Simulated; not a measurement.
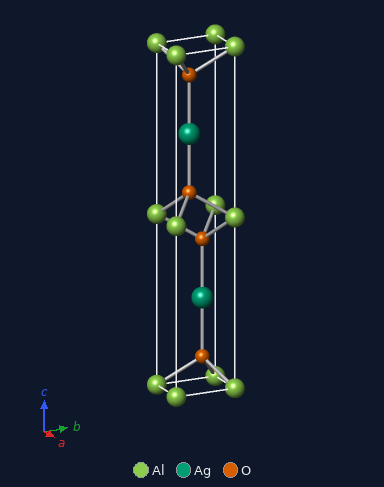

Crystal structure, ball-and-stick style, seen slightly off an axis. The frame is the conventional unit cell; atoms at its boundary are shown with their periodic copies.

The lattice constants are a = 2.878 Å, b = 2.878 Å, c = 12.249 Å, α = 90.00°, β = 90.00°, γ = 120.00°.

Determine the stoichiometry.

AlAgO₂. The cell holds 2 Al, 2 Ag, 4 O, counting shared atoms by their share.

Identify the space group.

P6_3/mmc (No. 194), with Al on 2a, Ag on 2c and O on 4f.

Identify the structure type.

Delafossite (2H) type.

What are the neighbours of O?

Each O has three Al and one Ag in a distorted tetrahedral arrangement (about 1.9 Å to Al, 2.1 Å to Ag).

What kind of network do the bonds form?

The bonds build a three-dimensional framework.

The cell started as a structure listed in the Materials Project. Earlier steps of the study may have refined or changed the cell and positions. It went into a calculation with the program.

Timing: a run of the PBEsol single point behind this (8 atoms in its input) took 1.1 s on 4 threads (processor not recorded). Command: `dft run input.yaml --threads 4 --pin off --max-ram 5120MiB --backend cpu --events-out ev --progress --plain --runs-dir out`. The program was a development build.
